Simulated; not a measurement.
System: CaHCl, space group P4/nmm, 6 atoms in the cell.

```cif
data_structure
_symmetry_space_group_name_H-M 'P 1'
_symmetry_Int_Tables_number 1
_cell_length_a 3.8510
_cell_length_b 3.8510
_cell_length_c 6.8610
_cell_angle_alpha 90.000
_cell_angle_beta 90.000
_cell_angle_gamma 90.000
_cell_volume 101.75
loop_
_atom_site_label
_atom_site_type_symbol
_atom_site_fract_x
_atom_site_fract_y
_atom_site_fract_z
_atom_site_occupancy
Ca1 Ca 0.50000 0.00000 0.85400 1
Ca2 Ca 0.00000 0.50000 0.14600 1
Cl1 Cl 0.50000 0.00000 0.30500 1
Cl2 Cl 0.00000 0.50000 0.69500 1
H1 H 0.50000 0.50000 0.00000 1
H2 H 0.00000 0.00000 0.00000 1
```

Computed with an electronic-structure code: PBEsol, all-electron LAPW, no spin polarisation, no spin-orbit coupling, 7×7×4 k mesh, Fermi-Dirac smearing of 0.05 eV.

What does the calculation give for the electronic structure?

There is a gap; over the k points computed it is 4.19 eV (direct to within 0.02 eV). Within the window shown, the tallest peak of the filled states lies 2.3 eV under the valence-band top, at about 8.2 states per eV and cell.

Forces of over 1 eV/Å show positions far from the minimum, so gaps and moduli don't describe the material at rest. LDA, GGA and most meta-GGA functionals understate gaps.

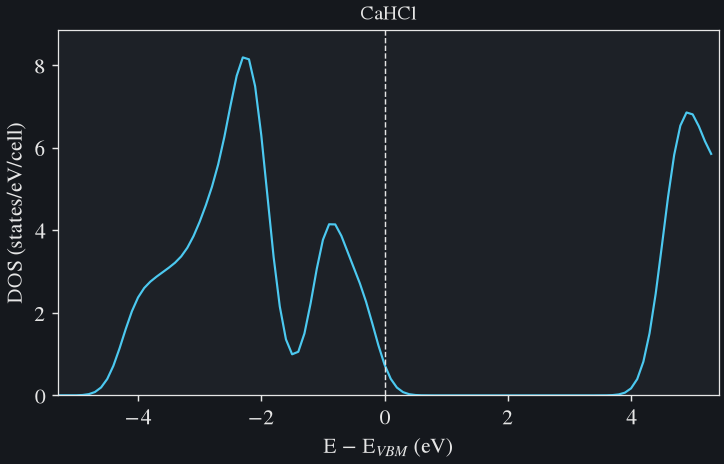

Density of states. Energies are counted from the top of the valence band. The DOS curve is built from the levels of the k mesh with Gaussians 0.55 eV wide, which also blur the band edges; ripples of that width can come from the mesh.

A run of the PBEsol band structure behind this (6 atoms in its input) needed 14 s on 4 threads of Intel Xeon at 2.5 GHz (Skylake/Cascade Lake). Command: `dft run input.yaml --threads 4 --pin off --max-ram 12288MiB --backend cpu --events-out ev --progress --plain --runs-dir out`. The host was shared with other jobs. The program was a development build.
